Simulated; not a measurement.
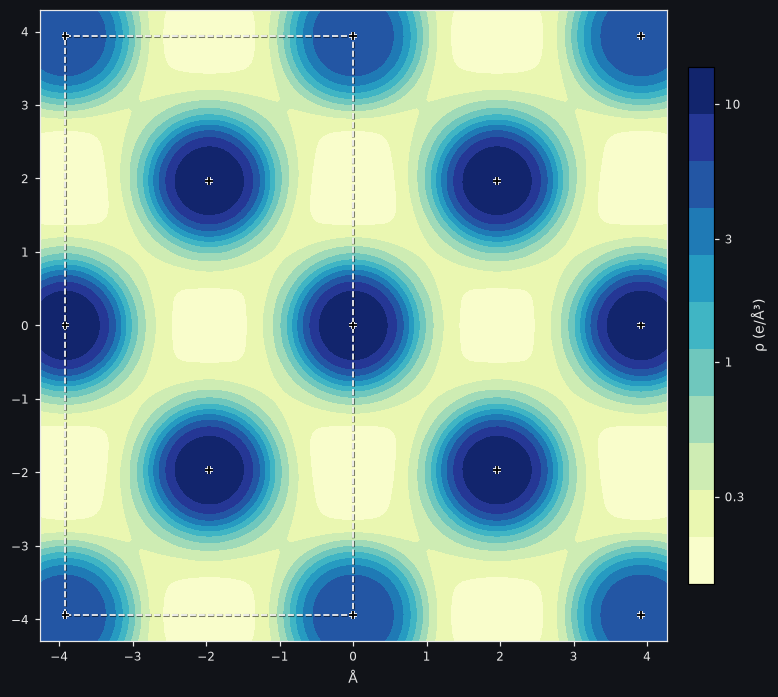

The valence pseudo-density on a plane through atoms (crosses mark nuclei in the plane).

The calculation used DFT PBEsol, scalar-relativistic, plane waves, PAW.

Candidates:
A. NbPd₃, a = 3.92 Å, b = 3.92 Å, c = 7.88 Å, α = 90.00°, β = 90.00°, γ = 90.00°. Space group I4/mmm; changed on purpose from its base cell (biaxial strain in the a-b plane, c and atoms relaxed: +1.0 %).
B. Na₂Te, a = 7.25 Å, b = 7.25 Å, c = 7.25 Å, α = 90.00°, β = 90.00°, γ = 90.00°. Space group Fm-3m.
C. Cu₂Te, a = 6.05 Å, b = 6.05 Å, c = 6.05 Å, α = 90.00°, β = 90.00°, γ = 90.00°. Space group Fm-3m; computed without spin polarisation.

**Which candidate gave the map?**

Candidate A: NbPd₃ on the (100) plane of the conventional cell, which holds Nb and Pd. Nb–Pd (2.78 Å): ρ is about 0.32 e/Å³ halfway. Pd–Pd (2.78 Å): ρ is about 0.3 e/Å³ halfway.

Timing: 3 timed runs behind this (PBEsol cell relaxation; inputs of 3 to 8 atoms) took 10 s to 4.7 min of wall time each, on one thread of Arm Neoverse V1. The hosts were shared, so the times are rough. The program was a development build.
